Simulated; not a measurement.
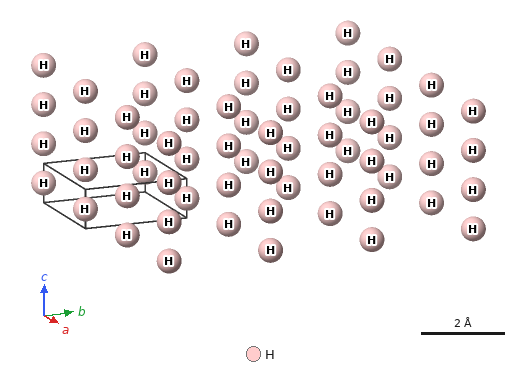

The starting point is a symmetric starting cell of H. Style: ball-and-stick. Shown: the cell of the calculation, repeated 3 × 3 × 4 with one cell outlined, slightly off an axis.

Method: DFT PBE, scalar-relativistic, plane waves, PAW. Set-up: plane-wave cutoff 420 eV; k-point mesh 14 × 14 × 34; occupations gaussian; smearing width 0.05 eV; no spin polarisation.

The variant: The cell is strained by +0.7 % along [1 1 0], −0.9 % along [1 −1 0], −3.1 % along c (volume −3.4 %), the atoms keeping their fractional coordinates. No relaxation follows. The starting cell wasn't computed here and needn't be at equilibrium, so the pressure needn't be due to the change alone.

Input file:
```yaml
crystal:
  lattice:
    - [2.6460617266, 0.021409081, -0.0023581785]
    - [0.021409081, 2.6460617266, 0.0023581785]
    - [-0.0008726387, 0.0008726387, 0.949754467]
  atoms:
    - { symbol: H, position: [0.0, 0.0, 0.5] }
basis:
  ecutwfc: 420
kpoints:
  mp_grid: { grid: [14, 14, 34] }
hamiltonian:
  xc: pbe
scf:
  occupations: { method: gaussian, width: 0.05 }
output:
  forces: true
  stress: true
  eigenvalues: true
```

Run as
```bash
dft run input.yaml --threads 1 --pin off --max-ram 1331MiB --backend cpu --events-out ev --progress --plain --runs-dir out
```

Q: What does the calculation give for the changed structure?

A: The pressure is 5.7 GPa (not all of it need come from the change, since the unchanged cell can be under pressure at this level too). The principal stresses (compression positive) are 12.1 GPa along c and 2.4 GPa across it. All forces vanish by symmetry. The space group (tolerance 0.01 Å) goes from P4/mmm (No. 123) to Cmmm (No. 65).

The changed structure in the same view:

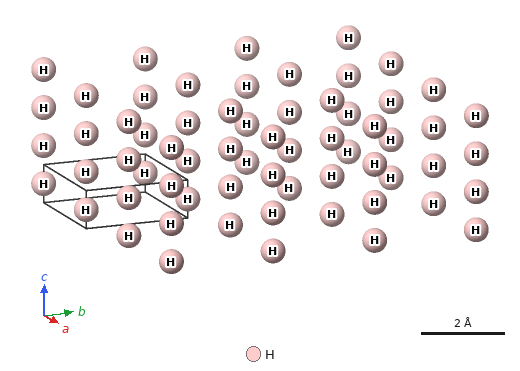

The PBE single point behind this needed 15 s of wall time on one thread (processor not recorded). The program was a development build.
